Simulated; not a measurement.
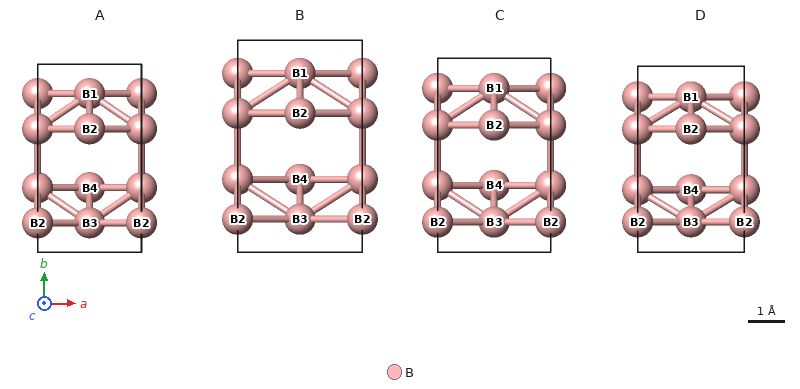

4 geometries from one relaxation of crystalline B (a generated structure, set up in Cmce) (coarse preliminary run), in shuffled order. A ball-and-stick model of the conventional cell (2 times the calculation's cell), seen along the c axis. Lengths and directions refer to the drawn axes.

Case: Ga → B on all its sites, cell and atoms relaxed.

Level of theory: DFT PBEsol, scalar-relativistic, plane waves, PAW. Settings: plane-wave cutoff 420 eV; k-point mesh 6 × 6 × 6; occupations gaussian; smearing width 0.1 eV; no spin polarisation; cell and atoms relaxed; force threshold 0.05 eV/Å; at most 60 steps.

Put them in the order of the run, from the start to the converged end.

B, C, D, A. They are steps 0, 2, 3, 8, at +2.684 eV per cell of the calculation, +0.419 eV per cell of the calculation, +0.193 eV per cell of the calculation relative to the last. The largest moves relative to the cell, 0.023 Å, are those of B1, B2, B3 and B4. B3 goes roughly along +c. The volume changes by −32.1 %, with a 3.520 → 2.930 Å (−16.8 %), b 5.978 → 5.304 Å (−11.3 %), c 3.536 → 3.250 Å (−8.1 %). Among the contacts that change: B1–B4 2.118 → 1.796 Å, B1–B3 2.170 → 1.864 Å, B1–B3 (another image) 1.956 → 1.761 Å, B1–B2 2.095 → 1.904 Å. Among the angles between lasting bonds that change: B4–B1–B4 112.4° → 109.3°, B2–B1–B3 104.9° → 101.9°, B2–B1–B2 115.1° → 117.2°. The space group stays Cmce (No. 64). Over 7 accepted moves (8 points after the start) the energy falls by 2.684 eV per cell of the calculation. The largest force component goes from 0.2 to 0.0027 eV/Å. Pressure: −51.13 GPa at the start and −0.21 GPa at the end. The SCF was repeated once at an unchanged geometry on a basis and grid sized afresh for the cell, which shifted the energy by 4.8 meV per cell of the calculation at most.

Cost: the PBEsol cell relaxation behind this (4 atoms in its input) took 17 s of wall time on one thread of AMD EPYC 7R43 (Zen 3), with a peak memory of 0.37 GiB. The command was `dft run input.yaml --threads 1 --pin off --max-ram 2560MiB --backend cpu --events-out ev --progress --plain --runs-dir out`. The host was shared with other jobs. The program was a development build.
